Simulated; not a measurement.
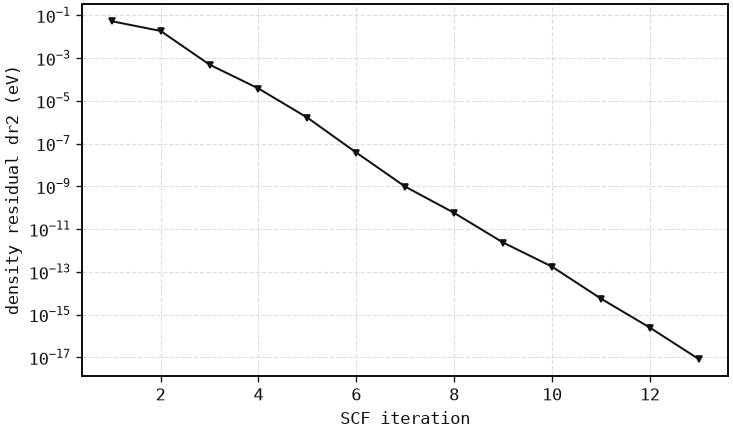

The plot shows the SCF iterations of a calculation: density residual dr2. The starting density is a sum of atomic densities corrected by a trained network.

Al₃Ru₂ (10 atoms in the cell), run with an electronic-structure code.

```
crystal:
  lattice:
    - [3.0733627996, 0.0, 0.0]
    - [0.0, 3.0733627996, 0.0]
    - [0.8550998801, 0.0, 14.2516646689]
  atoms:
    - { symbol: Al, position: [0.0, 0.0, 0.0] }
    - { symbol: Al, position: [0.4980744079, 0.5, 0.3062044826] }
    - { symbol: Al, position: [0.0019255921, 0.0, 0.1937955174] }
    - { symbol: Al, position: [0.5, 0.5, 0.5] }
    - { symbol: Al, position: [-0.0019255921, 0.0, 0.8062044826] }
    - { symbol: Al, position: [0.5019255921, 0.5, 0.6937955174] }
    - { symbol: Ru, position: [0.5124099543, 0.5, 0.1057343813] }
    - { symbol: Ru, position: [-0.0124099543, 0.0, 0.3942656187] }
    - { symbol: Ru, position: [0.0124099543, 0.0, 0.6057343813] }
    - { symbol: Ru, position: [0.4875900457, 0.5, 0.8942656187] }
basis:
  ecutwfc: 420
kpoints:
  mp_grid: { grid: [12, 12, 4] }
hamiltonian:
  xc: pbesol
scf:
  occupations: { method: gaussian, width: 0.1 }
  convergence: { dr2_threshold: 1.0e-16 }
  max_iter: 60
output:
  forces: true
  eigenvalues: true
  stress: true
```

Command:
```bash
dft run input.yaml --threads 1 --pin off --max-ram 2560MiB --backend cpu --events-out ev --progress --plain --runs-dir out
```

> Was self-consistency reached?

The run converged; it took 13 iterations. The residual falls at every step. From the first spectrum the program read the system as a metal and chose the Kerker preconditioner.

> Is anything amiss with this input?

The input holds an odd setting (a threshold meant to be out of reach), but it does no harm here.

Run time: the run behind this (10 atoms in its input) took 87 s of wall time on one thread of Intel Xeon Platinum 8259CL (Skylake/Cascade Lake), with a peak memory of 1 GiB. The host was shared with other jobs. The program was a development build.
